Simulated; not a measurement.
```cif
data_structure
_symmetry_space_group_name_H-M 'P 1'
_symmetry_Int_Tables_number 1
_cell_length_a 4.1746
_cell_length_b 4.3485
_cell_length_c 4.1746
_cell_angle_alpha 90.000
_cell_angle_beta 90.000
_cell_angle_gamma 90.000
_cell_volume 75.78
loop_
_atom_site_label
_atom_site_type_symbol
_atom_site_fract_x
_atom_site_fract_y
_atom_site_fract_z
_atom_site_occupancy
Ta1 Ta 0.00000 0.00000 0.50109 1
Ta2 Ta 0.50000 0.00000 0.00109 1
Ta3 Ta 0.00000 0.50000 0.00109 1
Ta4 Ta 0.50000 0.50000 0.50109 1
N1 N 0.00000 0.00000 0.98593 1
N2 N 0.50000 0.00000 0.48593 1
N3 N 0.00000 0.50000 0.48593 1
N4 N 0.50000 0.50000 0.98593 1
```

Space group Fmm2; changed on purpose from its base cell (mode 4 frozen in at -0.061 Å, equal normal strain along x and y -0.0400); not relaxed (largest force 1.1 eV/Å); computed pressure about 40 GPa in this cell.

Level of theory: DFT LDA, scalar-relativistic, plane waves, PAW.

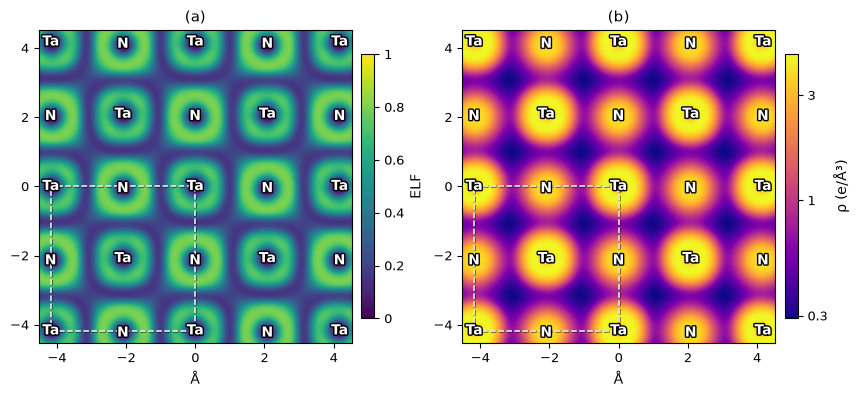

TaN. (a) electron localisation function; (b) valence charge density (pseudo) on the (010) plane of the conventional cell.

The density is the valence pseudo-density of a PAW calculation; it isn't the true density close to the nuclei.

What do the fields say about this system?

Answer.
- Atoms in the plane: Ta and N.
- Ta–N (2.02 Å): ρ is about 0.83 e/Å³ halfway; the ELF peaks at about 0.80 in the valence shell of N, 0.6 Å from its nucleus, and drops to about 0.20 between the two atoms: no localised pair shows between them.
- Ta–Ta (2.95 Å): ρ is about 0.29 e/Å³ halfway; the ELF is about 0.20 at the midpoint (no localised pair shows between them).
- Ta–N (2.09 Å): the density is about 0.7 e/Å³ at the midpoint; the ELF peaks at about 0.80 in the valence shell of N, 0.6 Å from its nucleus, and drops to about 0.15 between the two atoms: no localised pair shows between them.
- Ta–N (2.15 Å): ρ at the midpoint is about 0.6 e/Å³; the ELF peaks at about 0.80 in the valence shell of N, 0.6 Å from its nucleus, and drops to about 0.15 between the two atoms; no localised pair shows between them.
- Between the atoms the lowest density in this plane is 0.29 e/Å³.
- The features right at Ta lie inside the PAW spheres, where the map follows smoothed inner orbitals and isn't to be read closely.

Metal or insulator at this level of theory?

Answer. It has no gap at the Fermi level in this calculation; for some compounds with open d or f shells that is a failure of the functional, or of the magnetic order tried, and not a property.

Run time: the LDA single point behind this (2 atoms in its input) took 17 s of wall time on one thread of Intel Xeon 6975P-C (Granite Rapids), with a peak memory of 0.67 GiB. Command: `dft run input.yaml --threads 1 --pin off --max-ram 2048MiB --backend cpu --events-out ev --progress --plain --runs-dir out`. The host was shared, and the program was a development build.
